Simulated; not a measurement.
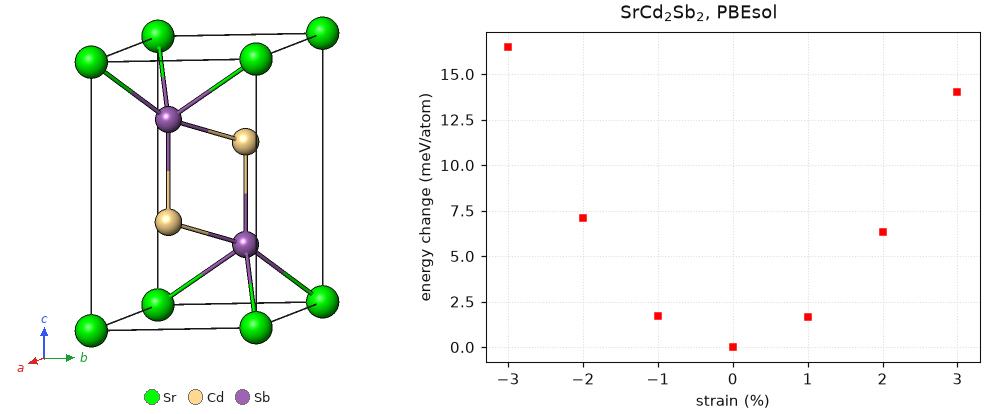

The picture above shows the energy change against strain for SrCd₂Sb₂, space group P-3m1 (No. 164). The cell is drawn beside the plot.

Structure:
```
CELL_PARAMETERS angstrom
4.70097 0.00000 0.00000
-2.35048 4.07116 0.00000
0.00000 0.00000 7.73462
ATOMIC_POSITIONS crystal
Sr 0.00000 0.00000 0.00000
Cd 0.33333 0.66667 0.63178
Cd 0.66667 0.33333 0.36822
Sb 0.33333 0.66667 0.24939
Sb 0.66667 0.33333 0.75061
```

How it was computed, with an electronic-structure code: energy, stress and cell of a relaxed crystal along a series of strains, atoms and what the cell freedom names relaxed within the symmetry; stress is positive in compression; plane waves with PAW datasets, Γ-centred k mesh; energies extrapolated to zero smearing. Level: PBEsol, no spin polarisation.

wave cutoff 420 eV; k mesh 12×12×6; occupations Gaussian; smearing width 0.1 eV; strain kind biaxial in the ab plane; cell freedom length and tilt of c free.

From this curve and the settings, what does the calculation give for the volume change, c/a and stress xx at the same points?

The volume change rises from −3.73 % at strain −3 % to 3.63 % at 3 %. The c/a falls from 1.7354 at strain −3 % to 1.5603 at 3 %. The stress xx falls from 3.14 GPa at strain −3 % to −2.41 GPa at 3 %, and changes sign near 0 %.

```json
{"strain (%)": "-3", "volume change (%)": "-3.73", "c/a": "1.7354", "stress xx (GPa)": "3.14"}
{"strain (%)": "-2", "volume change (%)": "-2.48", "c/a": "1.7048", "stress xx (GPa)": "2.01"}
{"strain (%)": "-1", "volume change (%)": "-1.23", "c/a": "1.6748", "stress xx (GPa)": "0.95"}
{"strain (%)": "0", "volume change (%)": "0.00", "c/a": "1.6453", "stress xx (GPa)": "0.00"}
{"strain (%)": "1", "volume change (%)": "1.20", "c/a": "1.6162", "stress xx (GPa)": "-0.86"}
{"strain (%)": "2", "volume change (%)": "2.43", "c/a": "1.5882", "stress xx (GPa)": "-1.68"}
{"strain (%)": "3", "volume change (%)": "3.63", "c/a": "1.5603", "stress xx (GPa)": "-2.41"}
```

Note: a crossing between the sampled k points may be missed; the gap is small or closes, and spin-orbit coupling could change it.

Wall times with 5 atoms in the input: PBEsol single point, 43 s on one thread of Arm Neoverse V1; PBEsol cell relaxation (6 runs), 42 to 50 s each on one thread of AMD EPYC 9R45 (Zen 5). Launch command: `dft run input.yaml --threads 1 --pin off --max-ram 2560MiB --backend cpu --events-out ev --progress --plain --runs-dir out`. This isn't a like-for-like benchmark. The hosts were shared, so the times are rough. The program was a development build.
